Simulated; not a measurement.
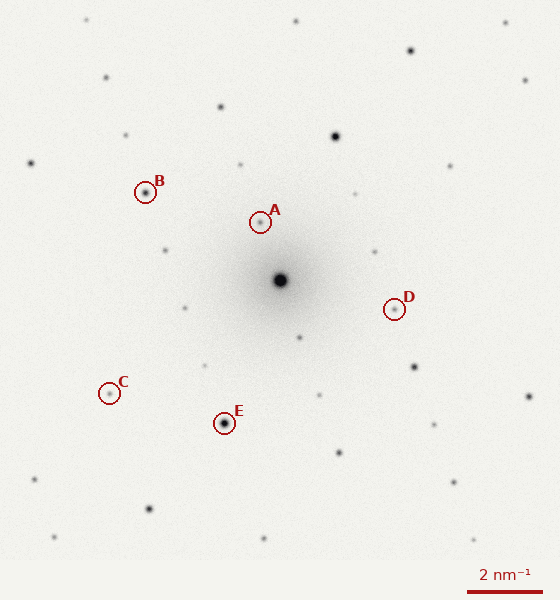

Computed electron diffraction pattern, 100 kV, single scattering only, B = 1 Å². The zone axis points towards the electron source and the pattern is seen from the source side.

Crystal: Nb, space group P-1 (No. 2), a = 5.38 Å, b = 6.93 Å, c = 7.09 Å, α = 107.47°, β = 108.98°, γ = 102.22°. Structure: coordinates from a relaxation with DFT PBE, scalar-relativistic, plane waves, PAW.

```json
{"atom": "Nb", "site": "2i", "symmetry": "1", "x": "0.0273", "y": "0.0794", "z": "0.3059"}
{"atom": "Nb", "site": "2i", "symmetry": "1", "x": "0.4680", "y": "0.1503", "z": "0.1471"}
{"atom": "Nb", "site": "2i", "symmetry": "1", "x": "0.0132", "y": "0.6643", "z": "0.9363"}
{"atom": "Nb", "site": "2i", "symmetry": "1", "x": "0.6261", "y": "0.6663", "z": "0.1978"}
{"atom": "Nb", "site": "1g", "symmetry": "-1", "x": "0.0000", "y": "0.5000", "z": "0.5000"}
{"atom": "Nb", "site": "1h", "symmetry": "-1", "x": "0.5000", "y": "0.5000", "z": "0.5000"}
{"atom": "Nb", "site": "2i", "symmetry": "1", "x": "0.7198", "y": "0.1842", "z": "0.5896"}
```

Spot A is indexed 0 0 -1 and spot B 1 1 -3.

> Index the other marked spots.

C = −5A + 2B = 2 2 -1 (d = 1.829 Å). D = A − B = -1 -1 2 (d = 3.162 Å). E = −4A + B = 1 1 1 (d = 2.436 Å).

> Find the zone axis.

The cross product of A and B is parallel to [1-10]; every spot obeys hu + kv + lw = 0.

> What are the spacings of A and B and the angle between them?

d(A) = 6.148 Å, d(B) = 2.338 Å, and the angle is 38.1°.

The PBE cell relaxation behind this (12 atoms in its input) took 5.7 min of wall time on 4 threads (processor not recorded). The program was a development build.
